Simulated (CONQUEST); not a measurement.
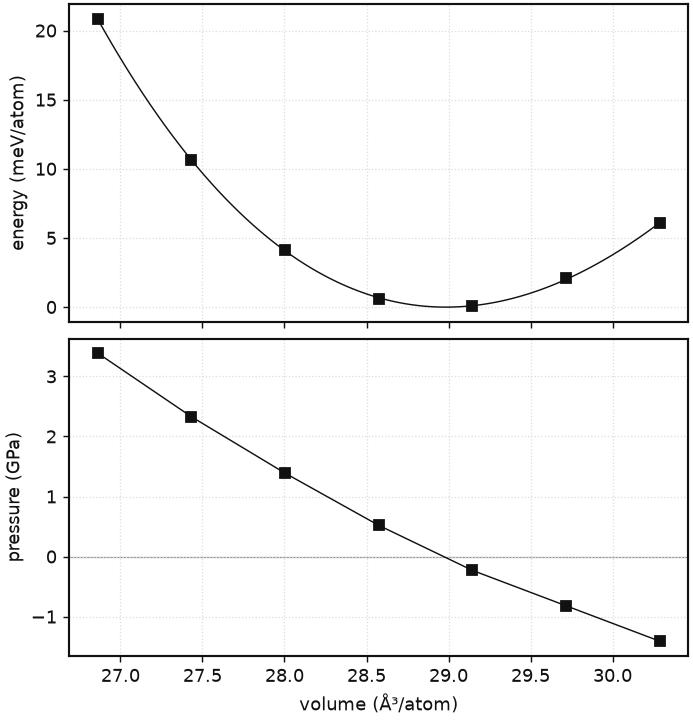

How it was computed, with CONQUEST 1.3: DFT in numerical atomic orbitals with pseudopotentials, no spin polarisation; energies at scaled volumes of the given cell, shape and fractions fixed, counted from the fit's minimum, third-order Birch-Murnaghan fit. Level: PBEsol.

```csv
setting,value
k mesh,8×5×5
occupations,Fermi–Dirac
smearing width,0.05 eV
potentials,PseudoDojo NC PBEsol
program settings,"basis DZP, grid points 36,60,60"
```

Cell as given: a = 3.456 Å, b = 5.525 Å, c = 5.986 Å, α = 90.00°, β = 90.00°, γ = 90.00°; 4 atoms.

Energy and pressure against volume for Tl, space group P6_3/mmc (No. 194).

A third-order Birch–Murnaghan fit gives V0 = 28.98 Å³/atom, B0 = 36.6 GPa and B′ = 5.3. The energy is 20.83 meV/atom at volume 26.86 Å³/atom and 6.09 meV/atom at 30.29 Å³/atom; the lowest computed point is at volume 29.15 Å³/atom (0.07 meV/atom). The pressure falls from 3.39 GPa at volume 26.86 Å³/atom to −1.41 GPa at 30.29 Å³/atom, and changes sign near 28.97 Å³/atom.

Keep in mind: spin-orbit coupling left out, heavy elements; the atomic fractions, and in a volume scan the shape, are frozen while scaling, which makes layered, chain and framework solids too stiff.

Run time: the PBEsol equation of state behind this took 6.7 min (wall time) on one thread of Intel Xeon 6975P-C (Granite Rapids). The host was shared with other jobs, which can slow a run.
